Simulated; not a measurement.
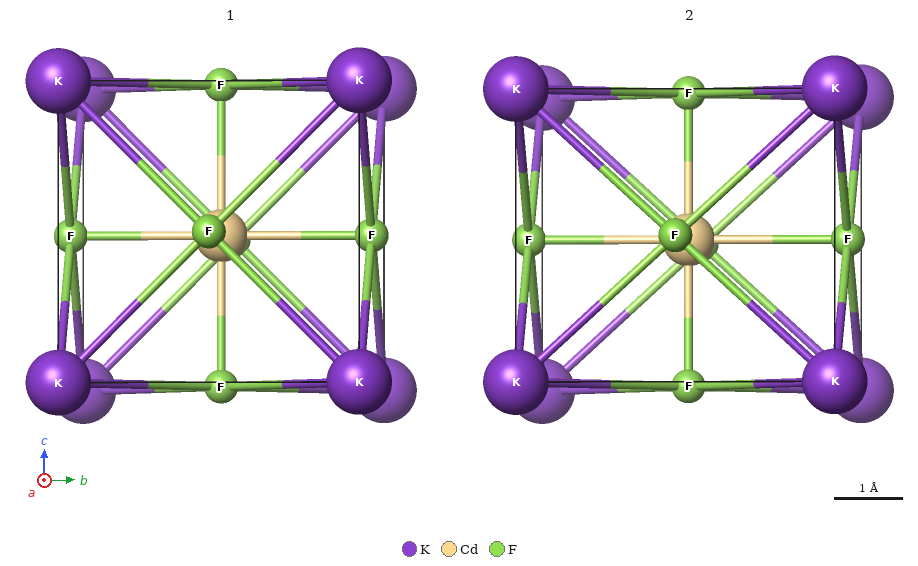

Two geometries of crystalline KCdF₃ (set up in Pm-3m): one is the relaxed structure, the other was perturbed away from it. A ball-and-stick model of the cell of the calculation, seen from a free direction.

These are results of an electronic-structure code, DFT PBE, scalar-relativistic, plane waves, PAW, not measurements. (plane-wave cutoff 420 eV; k-point mesh 6 × 6 × 6; occupations gaussian; smearing width 0.02 eV; no spin polarisation)

Which one is perturbed?

Structure 2 is the perturbed one. Biaxial strain in the a–b plane, +6.0 %, is applied. The c axis and the atoms are relaxed. Cell: a = b 4.459 → 4.727 Å (+6.0 %), c 4.459 → 4.332 Å (−2.8 %). Volume +9.2 %. The atoms keep their places relative to the cell (all moves are under 0.005 Å). Near-neighbour distances before and after: F–K 3.153 → 3.206 to 3.342 Å, Cd–F 2.230 → 2.166 to 2.363 Å. The space group (tolerance 0.01 Å) goes from Pm-3m (No. 221) to P4/mmm (No. 123). The energy rises by 37.4 meV per atom. The pressure goes from 0.0 to −3.3 GPa. The principal stresses (compression positive) are 0.0 GPa along c and −5.0 GPa across it. The gap on the k-mesh goes from 3.09 to 2.86 eV.

Wall times with 5 atoms in the input, where recorded: PBE single point, 4.7 s on one thread of Intel Xeon Platinum 8259CL (Skylake/Cascade Lake); PBE cell relaxation, 41 s on one thread of Arm Neoverse V2. The times give a sense of scale, and aren't a controlled comparison. The hosts were shared, so the times are rough. The program was a development build.
